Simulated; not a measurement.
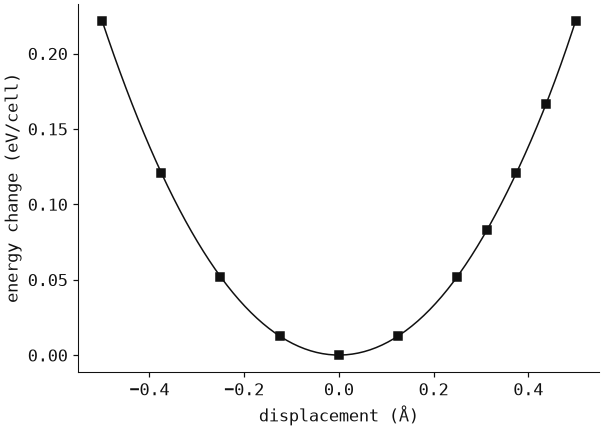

The picture above shows the energy change against displacement for BiTe, space group R-3m (No. 166).

Starting cell:
```yaml
crystal:
  lattice:
    - [2.42271, 1.39875, 3.31729]
    - [-2.42271, 1.39875, 3.31729]
    - [0.00000, -2.79750, 3.31729]
  atoms:
    - { symbol: Bi, position: [0.50000, 0.50000, 0.50000] }
    - { symbol: Te, position: [0.00000, 0.00000, 0.00000] }
```

How it was computed, with an electronic-structure code: all atoms of one element of a crystal moved along a line, all else fixed, by plane-wave density functional theory with PAW datasets, free energies less that of the undisturbed cell, pressure positive in compression; scalar-relativistic. Level: PBE, no spin polarisation.

wave cutoff 420 eV; k mesh 12×12×12; occupations Gaussian; smearing width 0.15 eV; k shift (0, 0, 0) (mesh steps); start as given; moved element Bi; direction (−0.5583, −0.3223, −0.7645) (Cartesian unit vector).

The points at displacement −0.375, −0.125, 0.25 and 0.5 follow from computed ones by symmetry.

From this curve and the settings, what does the calculation give for the force along the direction (sum over moved atoms) and pressure at the same points?

The force along the direction (sum over moved atoms) falls from 0.98 eV/Å at displacement −0.5000 Å to −0.98 eV/Å at 0.5000 Å, and changes sign near 0.00 Å. The pressure goes from 3.401 GPa at displacement −0.5000 Å to 3.401 GPa at 0.5000 Å, not monotonically, with a low of −0.028 GPa at 0.0000 Å.

| displacement (Å) | force along the direction (sum over moved atoms) (eV/Å) | pressure (GPa) |
| --- | --- | --- |
| −0.5000 | 0.98 | 3.401 |
| −0.3750 | 0.67 | 1.953 |
| −0.2500 | 0.43 | 0.845 |
| −0.1250 | 0.20 | 0.190 |
| 0.0000 | 0.00 | −0.028 |
| 0.1250 | −0.20 | 0.190 |
| 0.2500 | −0.43 | 0.845 |
| 0.3125 | −0.55 | 1.343 |
| 0.3750 | −0.67 | 1.953 |
| 0.4375 | −0.80 | 2.648 |
| 0.5000 | −0.98 | 3.401 |

Keep in mind: reference crystal is not relaxed.

Time and hardware: 7 of the runs behind this (PBE single point; inputs of 2 atoms) needed 11 s to 1.7 min of wall time each (median 69 s), on one thread of AMD EPYC 7R43 (Zen 3) or Intel Xeon at 2.7 GHz. Launch command: `dft run input.yaml --threads 1 --pin off --max-ram 2560MiB --backend cpu --events-out ev --progress --plain --runs-dir out`. The hosts were shared with other jobs. The program was a development build.
